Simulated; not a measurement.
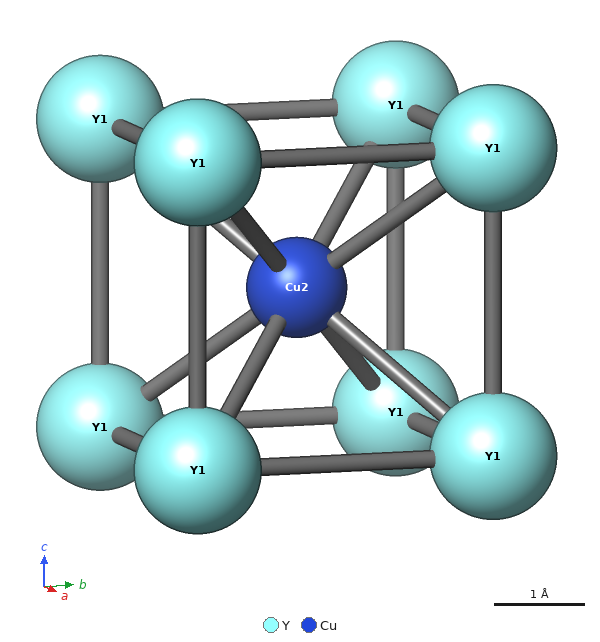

The starting point is a symmetric starting cell of YCu. Style: ball-and-stick. Shown: the cell of the calculation, slightly off an axis.

All numbers below come from DFT PBE, scalar-relativistic, plane waves, PAW. (plane-wave cutoff 420 eV; k-point mesh 10 × 10 × 10; occupations gaussian; smearing width 0.1 eV; no spin polarisation)

Change: The cell is strained by +0.6 % along a and +2.1 % across it (volume +4.7 %), the atoms keeping their fractional coordinates. No relaxation follows. The starting cell wasn't computed here and needn't be at equilibrium, so pressure and forces aren't due to the change alone.

Input file:
```yaml
crystal:
  lattice:
    - [3.4774116739, 0.0, 0.0]
    - [0.0, 3.5292834047, 0.0]
    - [0.0, 0.0, 3.5292834047]
  atoms:
    - { symbol: "Y", position: [0.0, 0.0, 0.0] }
    - { symbol: Cu, position: [0.5, 0.5, 0.5] }
basis:
  ecutwfc: 420
kpoints:
  mp_grid: { grid: [10, 10, 10] }
hamiltonian:
  xc: pbe
scf:
  occupations: { method: gaussian, width: 0.1 }
output:
  forces: true
  stress: true
  eigenvalues: true
```

Command:
```bash
dft run input.yaml --threads 1 --pin off --max-ram 1331MiB --backend cpu --events-out ev --progress --plain --runs-dir out
```

What does the calculation give for the changed structure?

The pressure is −1.6 GPa (not all of it need come from the change, since the unchanged cell can be under pressure at this level too). The principal stresses (compression positive) are −0.8 GPa along a and −2.0 GPa across it. All forces vanish by symmetry. Some distances before and after: Y–Y 3.458 → 3.477 to 3.529 Å, Cu–Y 2.995 → 3.042 Å. The space group (tolerance 0.01 Å) goes from Pm-3m (No. 221) to P4/mmm (No. 123).

Drawn alike, the variant:

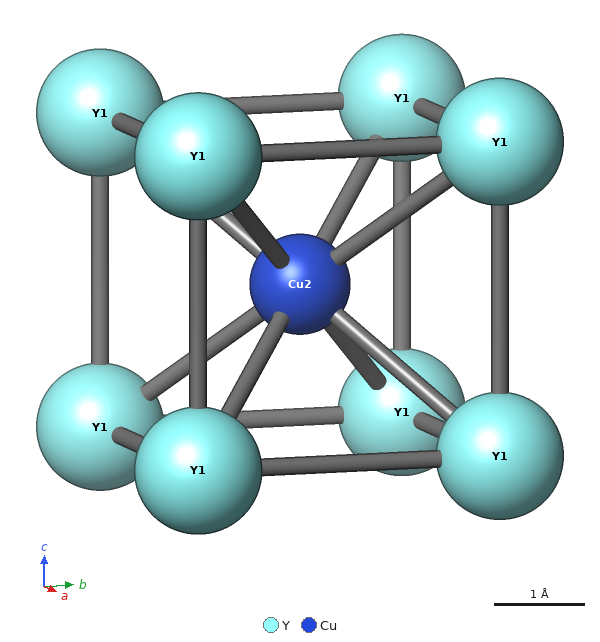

Timing: the PBE single point behind this (2 atoms in its input) took 4 s of wall time on one thread (processor not recorded). The program was a development build.
